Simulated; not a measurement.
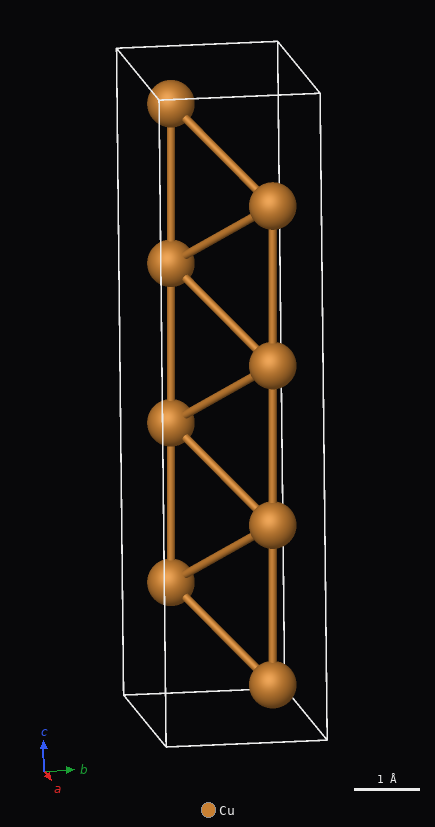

The figure gives a ball-and-stick picture of the atoms, viewed slightly off an axis. The edges of the conventional unit cell are marked.

Cu, space group P2_1/m (No. 11), a = 3.62 Å, b = 2.56 Å, c = 10.24 Å, α = 90.00°, β = 93.37°, γ = 90.00°.

Level of theory and settings: unnamed code, DFT PBE, scalar-relativistic, plane waves, PAW, a basis cut at 420 eV, k-points about 0.14 Å⁻¹ apart, Gaussian smearing of 0.15 eV, no spin polarisation.

**Predict the gap.**

A metal: bands cross the Fermi level.

**State the hydrostatic pressure.**

The computed pressure is 5.8 GPa (compressed: it would expand).

Its origin is a structure as deposited in the Crystallography Open Database. The cell was then strained or its atoms displaced on purpose. An electronic-structure calculation with the program was run on it.

At this level of theory the run's own cell isn't at rest (compressed, at 6 GPa and force components up to 2.6 eV/Å), so its distances can differ from those at equilibrium, the more so the softer the solid.

Time and hardware: the PBE single point behind this (8 atoms in its input) took 4.2 min (wall time) on 2 threads of Intel Xeon at 2.5 GHz (Skylake/Cascade Lake), with a peak memory of 1.9 GiB. The host was shared, and the program was a development build.
